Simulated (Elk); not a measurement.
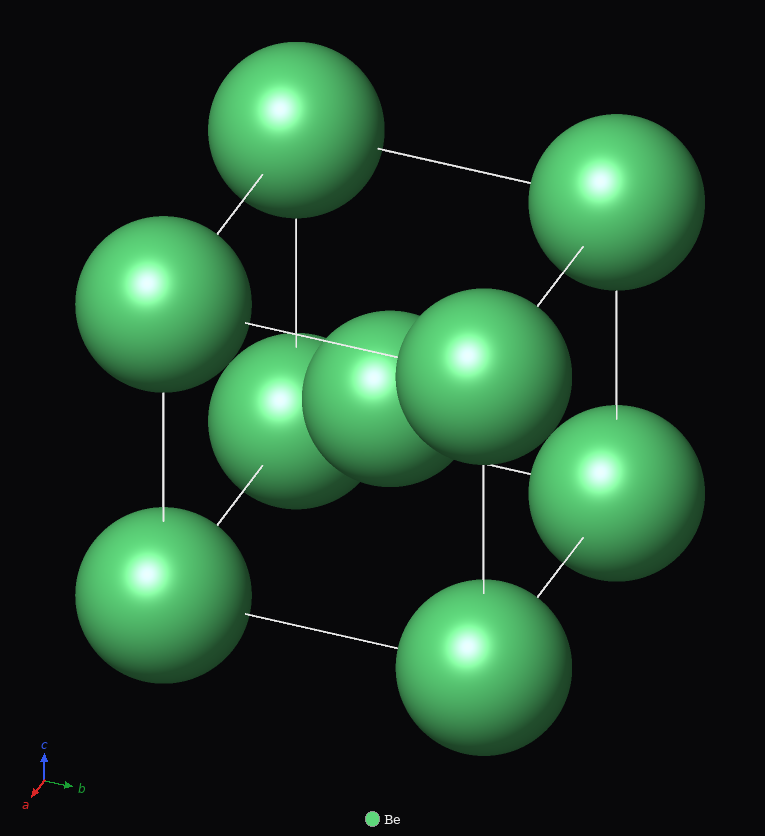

Crystal structure, spheres-only style, seen from a general direction. Atoms at the boundary of the conventional unit cell (the box) are drawn once for each face, edge or corner they touch. Cell: a = 2.506 Å, b = 2.506 Å, c = 2.506 Å, α = 90.00°, β = 90.00°, γ = 90.00°.

- The element is beryllium.
- Space group: Im-3m (No. 229). Lattice: body-centred cubic.
- The arrangement is known as body-centred cubic (W type).
- The cell holds two atoms.
- Each Be atom has eight Be in a cubic arrangement at about 2.2 Å around it.

The initial geometry was a structure listed in the Materials Project. Earlier steps of the study may have refined or changed the cell and positions. It was the input of a calculation with Elk.

The Elk run behind this took 24 s of wall time on one thread of Arm Neoverse N1. Launch command: `OMP_NUM_THREADS=1 elk`. The host was shared, so the time is rough.
